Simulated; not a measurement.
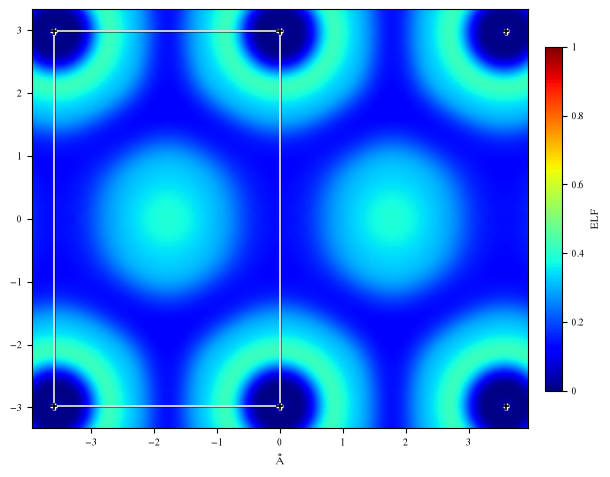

The ELF on a plane through atoms (crosses mark nuclei in the plane).

Level of theory: DFT PBE, scalar-relativistic, plane waves, PAW.

Candidates:
A. GeSbTe3, a = 4.15 Å, b = 4.15 Å, c = 31.20 Å, α = 90.00°, β = 90.00°, γ = 120.00°. Space group R3m; a cell that goes back to a database of computed crystals (as listed there, or changed since), not necessarily the ambient phase; computed without spin polarisation.
B. Ti4Al12H (cell with a defect), a = 6.89 Å, b = 6.89 Å, c = 6.89 Å, α = 109.47°, β = 109.47°, γ = 109.47°. Computed without spin polarisation.
C. Tl, a = 3.59 Å, b = 3.59 Å, c = 5.97 Å, α = 90.00°, β = 90.00°, γ = 120.00°. Space group P6₃/mmc; changed on purpose from its base cell (strain +0.040 along x and y, +0.080 along z, atoms carried along).

### Which candidate gave the map?

Candidate C: Tl on the (010) plane of the conventional cell, which holds Tl. Tl–Tl (3.59 Å): the ELF is about 0.15 at the midpoint (no localised pair shows between them).

Wall time of the runs, where recorded: PBE single point (2 atoms), 6 s on one thread of Intel Xeon 6975P-C (Granite Rapids); PBE relaxation (17 atoms), 11 s on 4 threads of AMD EPYC 9R45 (Zen 5). Each time covers all that its run computed. The hosts were shared, so the times are rough. The program was a development build.
